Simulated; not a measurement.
Start from this file.

```cif
data_structure
_symmetry_space_group_name_H-M 'P 1'
_symmetry_Int_Tables_number 1
_cell_length_a 3.1113
_cell_length_b 3.1113
_cell_length_c 4.7520
_cell_angle_alpha 90.000
_cell_angle_beta 90.000
_cell_angle_gamma 90.000
_cell_volume 46.00
loop_
_atom_site_label
_atom_site_type_symbol
_atom_site_fract_x
_atom_site_fract_y
_atom_site_fract_z
_atom_site_occupancy
Nb1 Nb 0.00000 0.00000 0.00000 1
C1 C 0.50000 0.50000 0.00000 1
Nb2 Nb 0.50000 0.50000 0.50000 1
C2 C 0.00000 0.00000 0.50000 1
```

**Work out the structure from the coordinates.**

Its composition is NbC. The structure has I4/mmm (No. 139) symmetry and a body-centred tetragonal lattice. Content of the cell: 2 Nb, 2 C (Z = 2). The polyhedra are NbC6 octahedra; they share corners and edges. The coordination shell of Nb holds six C in a distorted octahedral arrangement at 2.20 to 2.38 Å. About every C there are six Nb in a distorted octahedral arrangement at 2.20 to 2.38 Å. Some metal-metal contacts may not be counted. The bonds build a three-dimensional framework.

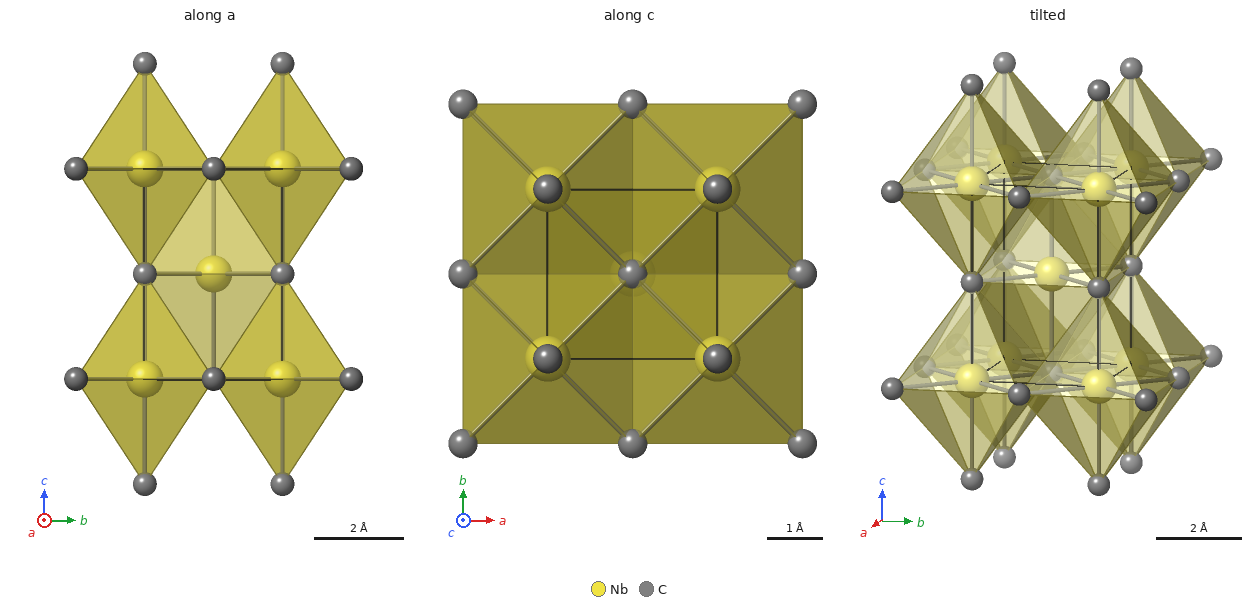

Shown here is a polyhedral view of the crystal, taken along the a axis, along the c axis and slightly off an axis. The conventional unit cell is drawn as a box. Some atoms of the next cells are drawn as well.

Its origin is a structure as deposited in the Crystallography Open Database. The cell was then strained or its atoms displaced on purpose. It went into a calculation with the program.

At this level of theory the cell isn't at rest (stretched, at -9 GPa), so its distances can differ from those at equilibrium, the more so the softer the solid.

The PBEsol single point behind this (2 atoms in its input) needed 9 s of wall time on one thread (processor not recorded). The program was a development build.
